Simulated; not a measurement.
# Single-point calculation of Ni₃Sb

System: Ni₃Sb (Fm-3m, 4 atoms in the cell).
Method: DFT, LDA, PAW with the program's default frozen-core files, scalar-relativistic, no spin polarisation.

The structure derives from a Materials Project entry. Its volume is 0.86 times that of the source entry. It belongs to a series of runs on one base structure; here: volume scaled by 0.86, no spin polarisation, PAW files.

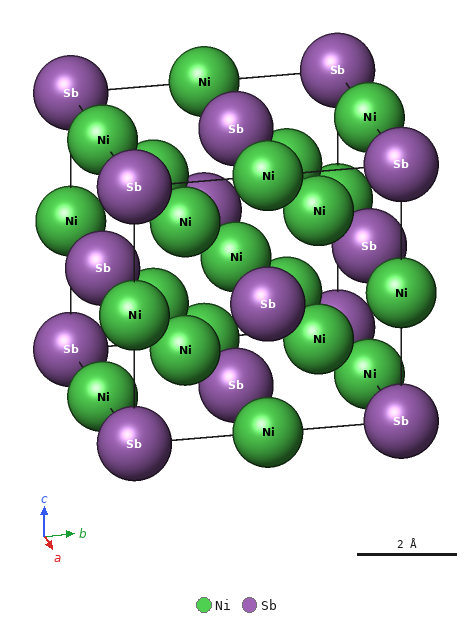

**Figure 1.** The structure (spheres-only view of the cell 4 times as large as that of the calculation, set on its symmetry axes, seen at an oblique angle). An atom can appear more than once, as a periodic image.

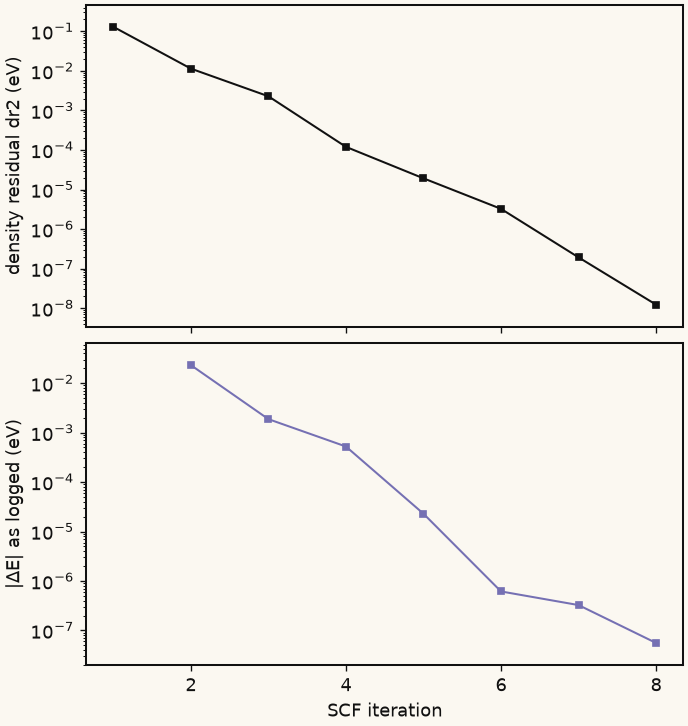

**Figure 2.** Convergence of the self-consistent field: density residual dr2 and size of the energy change against the SCF iteration. The residual falls at every step.

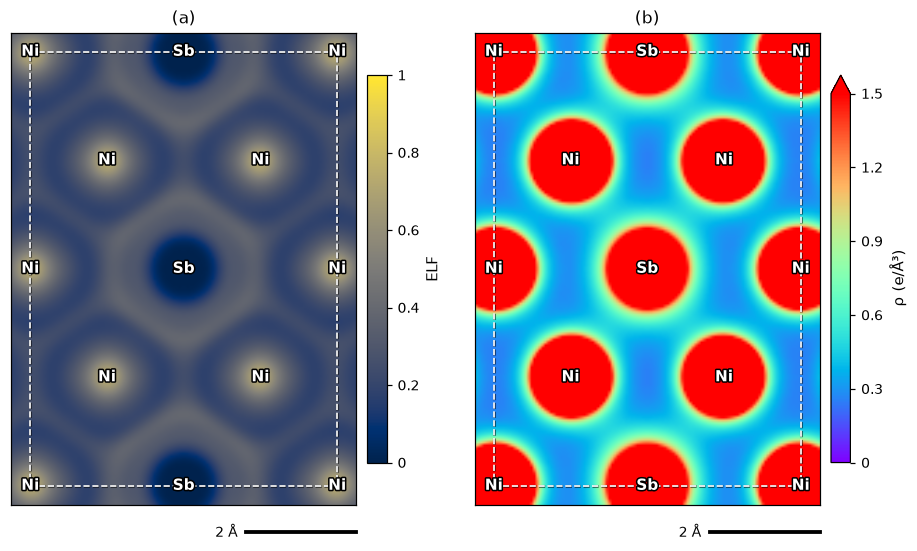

**Figure 3.** (a) ELF; (b) valence pseudo-density on the (110) plane of the conventional cell. The section cuts through Ni and Sb sites. Ni–Ni (2.41 Å): ρ is about 0.37 e/Å³ halfway; the ELF is about 0.25 at the midpoint (no shared electron pair). Ni–Sb (2.79 Å): ρ at the midpoint is about 0.29 e/Å³; the ELF is about 0.30 at the midpoint; no localised pair between them. Away from the nuclei the density in this plane falls to 0.25 e/Å³ at its lowest. The strong features right at Ni lie inside the PAW spheres (semicore, d or f shells) and say nothing about bonding. The fields are those of the smooth PAW valence density.

The input and output of the run follow.

Input:
```yaml
crystal:
  lattice:
    - [0.0, 2.7882904634, 2.7882904634]
    - [2.7882904634, 0.0, 2.7882904634]
    - [2.7882904634, 2.7882904634, 0.0]
  atoms:
    - { symbol: Ni, position: [0.5, 0.5, 0.5] }
    - { symbol: Ni, position: [0.25, 0.25, 0.25] }
    - { symbol: Ni, position: [0.75, 0.75, 0.75] }
    - { symbol: Sb, position: [0.0, 0.0, 0.0] }
kpoints:
  mp_grid: { grid: [10, 10, 10] }
scf:
  occupations: { method: fermi_dirac, width: 0.08 }
  lower_state_search: "off"
hamiltonian:
  xc: lda
  pseudopotentials: { kind: paw }
output:
  forces: true
  stress: true
  eigenvalues: true
  write_density: true
  write_potential: true
  elf: true
  volumetric_format: npy
```

Launch command:
```bash
dft run input.yaml --threads 2 --pin off --max-ram 6144MiB --backend cpu --events-out ev --progress --plain --runs-dir out
```

What the program printed:
```
Engine: dft, aarch64-unknown-linux-gnu
Pseudopotentials: kind: paw
Pseudopotential: Ni, paw, valence charge 18, recommended cutoff 420 eV (normal), Ni.paw
Pseudopotential: Sb, paw, valence charge 15, recommended cutoff 420 eV (normal), Sb.paw
Functional definition: SPW92
  exchange = slater_x
  correlation = pw_c
Crystal: 4 atoms, lattice volume = 43.355 Å³
Basis set: ecut = 420 eV, 869 PW (Γ)
Bands: 42, of which v1, the nominal top of the filled ones, is band 35 counted from 1 (34 counted from 0)
Symmetry: 48 space group operations
Space group: Fm-3m (ITA 225), of the structure as read, at distance tolerance 3.5e-5 Å
k-points: 47 of 1000
Non-local potential: Ni, projectors of the file, l = 0: 3, l = 1: 2, l = 2: 3, l = 3: 1
Non-local potential: Sb, projectors of the file, l = 0: 2, l = 1: 2, l = 2: 2, l = 3: 2
PAW form: soft (Blöchl's): semilocal exchange-correlation on the pseudo side does not see the compensation charge
PAW frozen core: Ni, regenerated for the run's functional, and the local potential with it (the file was generated under x = pbe(κ = 0.804, μ = 0.2195149727645171), c = pbe(β = 0.06672455060314922))
PAW frozen core: Sb, regenerated for the run's functional, and the local potential with it (the file was generated under x = pbe(κ = 0.804, μ = 0.2195149727645171), c = pbe(β = 0.06672455060314922))
PAW one-centre angular grid: Ni, 590 points (default); XC on 64 Gauss nodes
PAW one-centre angular grid: Sb, 590 points (default); XC on 64 Gauss nodes
Initial density: superposition of atomic densities (neutral atoms: chi_scale 0, normalization atom), corrected by the library's trained network
Initial wavefunctions: pseudopotential atomic-orbital guess
Functional: x = slater, c = lda
SCF iter   1: F=—  HF=-23656.121297 eV  |F-HF|=—  |Δ(HF+E_count)|=         —  Δρ=2.47e-2  dr2=1.30e-1  ethr=1.77e-3  ⟨swp⟩=5.9  Hψ=7380  notcnv=0  defer=22
preconditioner: auto → Kerker (q_TF=auto, 2.948 Å⁻¹)  [metal: Δε(μ)=0.020 eV  Ē_g=15.201 eV  σ=0.080 eV  W_gap=0.06  n_scr=14 (ndim 8)  ℏωp=37.8 eV  f_vac=0.000  D(μ)=2.25/eV (n_scr^D=14)]
SCF iter   2: F=—  HF=-23656.098162 eV  |F-HF|=—  |Δ(HF+E_count)|=   2.31e-2  Δρ=6.82e-3  dr2=1.14e-2  ethr=1.89e-4  ⟨swp⟩=2.2  Hψ=3426  notcnv=0  defer=73
SCF iter   3: F=—  HF=-23656.096288 eV  |F-HF|=—  |Δ(HF+E_count)|=   1.87e-3  Δρ=2.66e-3  dr2=2.28e-3  ethr=1.65e-5  ⟨swp⟩=1.5  Hψ=1941  notcnv=0  defer=73
SCF iter   4: F=—  HF=-23656.095766 eV  |F-HF|=—  |Δ(HF+E_count)|=   5.23e-4  Δρ=4.27e-4  dr2=1.20e-4  ethr=3.31e-6  ⟨swp⟩=2.1  Hψ=2966  notcnv=0  defer=73
SCF iter   5: F=—  HF=-23656.095743 eV  |F-HF|=—  |Δ(HF+E_count)|=   2.29e-5  Δρ=2.16e-4  dr2=1.92e-5  ethr=1.74e-7  ⟨swp⟩=2.1  Hψ=2808  notcnv=0  defer=73
SCF iter   6: F=—  HF=-23656.095743 eV  |F-HF|=—  |Δ(HF+E_count)|=   6.15e-7  Δρ=9.39e-5  dr2=3.25e-6  ethr=2.78e-8  ⟨swp⟩=2.0  Hψ=2773  notcnv=0  defer=73
SCF iter   7: F=—  HF=-23656.095743 eV  |F-HF|=—  |Δ(HF+E_count)|=   3.26e-7  Δρ=2.23e-5  dr2=1.93e-7  ethr=4.71e-9  ⟨swp⟩=2.5  Hψ=3007  notcnv=0  defer=73
SCF iter   8: F=-23656.095743 eV  HF=-23656.095743 eV  |F-HF|=1.54e-8  |Δ(HF+E_count)|=   5.59e-8  Δρ=5.77e-6  dr2=1.23e-8  ethr=1.45e-10  ⟨swp⟩=12.4  Hψ=15166  notcnv=0
SCF 1 converged in 8 iterations: F = -23656.095743 eV  dr2 = 1.23e-8
  greatest PAW one-centre occupation: 1.002 electrons in one spin orbital (limit 2), on the Ni atom at site 2 (counted from 0), in its partial waves of l = 1
SCF converged after 8 iterations
Free energy (F): -23656.095743 eV
Harris-Foulkes:  -23656.095743 eV  (|F-HF|=1.54e-8)
Internal energy: -23656.049588 eV  (E = F + TS)
E sigma→0 (E₀):  -23656.072665 eV
Entropy (-TS):   -0.046155 eV (-11.539 meV/atom)
Fermi energy:    22.067477 eV
--- Per-component energies (eV) ---
  E_band       = -650.845333
  E_kinetic    = 1086.953922
  E_local      = -11095.734002  (includes V_loc(G=0)·N_el)
  E_nonlocal   = 2305.904930
  E_hartree    = 4799.745809
  E_xc         = -400.203621
  E_vxc        = -437.256753  (∫ρ·V_xc dr)
  E_paw        = -9137.552950  (= ΣΔE_a)
  E_vpaw       = -2110.208659  (= ΣTr[D̂ρ^β])
  E_aug_tail   = 0.001181  (compensation charges beyond the density's cutoff)
  E_ewald      = -11217.026041
  E_core_change = 1.861185  (= ΣΔE_core)
  E_smearing   = -0.046155  (= −TS)
  E_closure    = -0.000000  (closes the sum)
  Σ components = -23656.095743   (vs F -23656.095743, Δ=0.00e0)
--- Forces (eV/Å), atoms counted from 1 ---
  atom   1  Ni     0.00000000    -0.00000000    -0.00000000
  atom   2  Ni    -0.00000000    -0.00000000    -0.00000000
  atom   3  Ni    -0.00000000     0.00000000    -0.00000000
  atom   4  Sb    -0.00000000    -0.00000000     0.00000000
  max |Σ_I F_I| component: 6.48e-17 eV/Å
--- Stress (GPa, compression-positive) ---
       30.326924      -0.000000      -0.000000
       -0.000000      30.326924      -0.000000
        0.000000       0.000000      30.326924
  P = ⅓ Tr σ = 30.3269 GPa (303.269 kbar)
--- Band table (eV; the first three rows and the last of 47) ---
  k-point 0: bands = ["-80.5831", "-80.5741", "-80.0953", "-41.4679", "-41.4679", "-41.4679", "-41.4456", "-41.4456", "-41.4456", "-40.9536", "-40.9536", "-40.9536", "-7.5678", "-7.5678", "-7.5678", "-7.5118", "-7.5118", "7.6741", "16.7104", "16.7104", "16.7104", "17.7120", "17.7120", "19.0625", "19.0625", "19.0625", "20.5750", "20.5750", "20.5750", "20.9646", "20.9646", "21.1394", "21.1394", "24.5586", "25.2201", "25.2201", "25.2201", "27.0572", "27.0572", "27.0572", "28.9975", "28.9975"]
  k-point 1: bands = ["-80.5828", "-80.5742", "-80.0954", "-41.4689", "-41.4677", "-41.4677", "-41.4462", "-41.4462", "-41.4444", "-40.9540", "-40.9533", "-40.9533", "-7.5681", "-7.5671", "-7.5671", "-7.5113", "-7.5113", "7.8128", "16.4806", "16.6862", "16.6862", "17.8080", "17.8080", "19.0152", "19.0327", "19.0327", "20.3404", "20.4570", "20.4570", "21.0080", "21.0080", "21.1207", "21.1207", "24.0075", "25.1051", "25.1051", "25.4049", "26.8997", "27.0927", "27.0927", "29.0826", "29.0826"]
  k-point 2: bands = ["-80.5820", "-80.5748", "-80.0956", "-41.4699", "-41.4670", "-41.4670", "-41.4476", "-41.4476", "-41.4431", "-40.9548", "-40.9526", "-40.9526", "-7.5688", "-7.5653", "-7.5653", "-7.5099", "-7.5099", "8.2170", "15.8038", "16.6444", "16.6444", "18.0434", "18.0434", "18.8134", "18.9618", "18.9618", "19.9459", "20.2113", "20.2113", "21.0277", "21.0277", "21.0966", "21.0966", "23.1746", "24.9063", "24.9063", "25.0504", "26.8658", "26.8658", "27.6603", "29.4558", "29.6924"]
  k-point 46: bands = ["-80.5782", "-80.5775", "-80.0967", "-41.4879", "-41.4725", "-41.4682", "-41.4525", "-41.4334", "-41.4323", "-40.9570", "-40.9522", "-40.9473", "-7.5724", "-7.5628", "-7.5521", "-7.5137", "-7.5011", "10.6280", "14.4452", "15.2832", "16.0930", "17.7605", "18.5583", "18.5660", "18.9215", "19.2237", "19.3388", "19.6034", "20.0425", "20.7178", "20.8617", "20.9350", "21.0239", "21.1960", "21.2535", "21.4292", "26.7238", "27.8322", "29.0895", "29.9889", "34.3298", "34.9251"]
```

File rho_z.tsv:
```
# z_ang	rho[e/angstrom^3]
# format = dft-planar-average/11
# lattice	0.000000000	2.788290463	2.788290463
# lattice	2.788290463	0.000000000	2.788290463
# lattice	2.788290463	2.788290463	0.000000000
# sites	4
# site	28	2.788290463	2.788290463	2.788290463
# site	28	1.394145232	1.394145232	1.394145232
# site	28	4.182435695	4.182435695	4.182435695
# site	51	0.000000000	0.000000000	0.000000000
0.000000	1.337782e0
0.146046	1.293157e0
0.292092	1.205749e0
0.438138	1.189711e0
0.584183	1.352735e0
0.730229	1.689419e0
0.876275	2.019123e0
1.022321	2.098777e0
1.168367	1.866917e0
1.314413	1.523128e0
1.460459	1.338252e0
1.606504	1.444181e0
1.752550	1.759910e0
1.898596	2.035220e0
2.044642	2.035220e0
2.190688	1.759910e0
2.336734	1.444181e0
2.482780	1.338252e0
2.628825	1.523128e0
2.774871	1.866917e0
2.920917	2.098777e0
3.066963	2.019123e0
3.213009	1.689419e0
3.359055	1.352735e0
3.505101	1.189711e0
3.651146	1.205749e0
3.797192	1.293157e0
```

File v_z.tsv:
```
# z_ang	v_es[eV]	v_tot[eV]
# format = dft-planar-average/11
# xc	lda
# density_cutoff_ev	1680
# datasets	Ni=:simpson_from_first_knot:soft:shift=-2658411	Sb=:simpson_from_first_knot:soft:shift=-2821947
# lattice	0.000000000	2.788290463	2.788290463
# lattice	2.788290463	0.000000000	2.788290463
# lattice	2.788290463	2.788290463	0.000000000
# sites	4
# site	28	2.788290463	2.788290463	2.788290463
# site	28	1.394145232	1.394145232	1.394145232
# site	28	4.182435695	4.182435695	4.182435695
# site	51	0.000000000	0.000000000	0.000000000
0.000000	1.193937e1	-1.818226e0
0.146046	1.158784e1	-2.171738e0
0.292092	1.073683e1	-3.016439e0
0.438138	9.783787e0	-3.932344e0
0.584183	9.032734e0	-4.609610e0
0.730229	8.663989e0	-4.887718e0
0.876275	8.686036e0	-4.785140e0
1.022321	8.917049e0	-4.495167e0
1.168367	9.205192e0	-4.162411e0
1.314413	9.483436e0	-3.840201e0
1.460459	9.781612e0	-3.488142e0
1.606504	1.019681e1	-3.007390e0
1.752550	1.072081e1	-2.419265e0
1.898596	1.112140e1	-1.978572e0
2.044642	1.112140e1	-1.978572e0
2.190688	1.072081e1	-2.419265e0
2.336734	1.019681e1	-3.007390e0
2.482780	9.781612e0	-3.488142e0
2.628825	9.483436e0	-3.840201e0
2.774871	9.205192e0	-4.162411e0
2.920917	8.917049e0	-4.495167e0
3.066963	8.686036e0	-4.785140e0
3.213009	8.663989e0	-4.887718e0
3.359055	9.032734e0	-4.609610e0
3.505101	9.783787e0	-3.932344e0
3.651146	1.073683e1	-3.016439e0
3.797192	1.158784e1	-2.171738e0
```

Summary:

```tsv
quantity	value
outcome	converged
space group (tolerance 0.01 Å)	Fm-3m (225)
electrons treated	69
free energy	−23656.0957 eV
Fermi energy	22.067 eV
pressure	30.33 GPa
largest force (length of the vector)	under 0.001 eV/Å
hardware	2 threads of Arm Neoverse V2, 24 GiB of memory available, shared host
wall time	4 s (CPU time 7.8 s)
peak memory	0.37 GiB
```

The run has no spin polarisation, so a magnetic state may lie lower. The cell is under a pressure of 30 GPa at this level, so it is not at its equilibrium volume.
